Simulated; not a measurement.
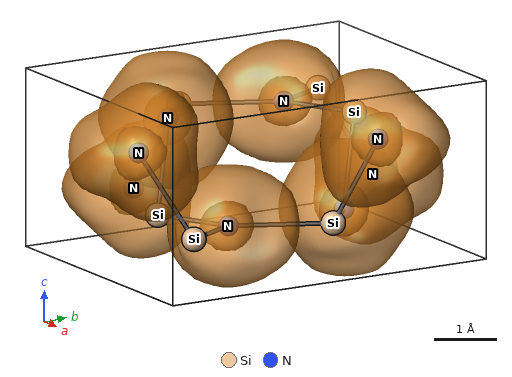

Figure. Si3N4. Isosurface of the ELF at 0.65 (orange), seen slightly off an axis. Core shells and regions of very low density are left out. Sticks mark near contacts.

Space group P6₃/m; a cell that goes back to a database of computed crystals (as listed there, or changed since), not necessarily the ambient phase; started from the database structure prototype, which need not be the ambient phase.

Computed with DFT, r2SCAN, plane waves, PAW.

In a PAW calculation such maps are meaningful between the atoms, not at the nuclei.

```cif
data_structure
_symmetry_space_group_name_H-M 'P 1'
_symmetry_Int_Tables_number 1
_cell_length_a 7.6057
_cell_length_b 7.6057
_cell_length_c 2.9056
_cell_angle_alpha 90.000
_cell_angle_beta 90.000
_cell_angle_gamma 120.000
_cell_volume 145.56
loop_
_atom_site_label
_atom_site_type_symbol
_atom_site_fract_x
_atom_site_fract_y
_atom_site_fract_z
_atom_site_occupancy
Si1 Si 0.23061 0.82457 0.75000 1
Si2 Si 0.40604 0.23061 0.25000 1
Si3 Si 0.82457 0.59396 0.25000 1
Si4 Si 0.17543 0.40604 0.75000 1
Si5 Si 0.59396 0.76939 0.75000 1
Si6 Si 0.76939 0.17543 0.25000 1
N1 N 0.33333 0.66667 0.75000 1
N2 N 0.66667 0.33333 0.25000 1
N3 N 0.96874 0.66968 0.75000 1
N4 N 0.29906 0.96874 0.25000 1
N5 N 0.66968 0.70094 0.25000 1
N6 N 0.33032 0.29906 0.75000 1
N7 N 0.03126 0.33032 0.25000 1
N8 N 0.70094 0.03126 0.75000 1
```

> What do the ELF domains correspond to?

The surface consists of eight regions on N in which the atom's valence shell and bonds are merged, counted in one cell of 14 atoms. Any copies at cell faces, edges or corners count once. Profiles from the grid: Si–N (1.73 Å): the ELF peaks at about 0.90 between the atoms, as expected for a polar covalent bond.

> Does the calculation make it a metal, or give it a gap?

It is gapped, with a Kohn–Sham gap of 5.0 eV on the k-point mesh, an upper bound to the gap of this method.

Time and hardware: the r2SCAN relaxation behind this (14 atoms in its input) took 47 s on one NVIDIA H100 GPU, with 2 threads of AMD EPYC 7R13 (Zen 3). The host was shared, and the program was a development build.
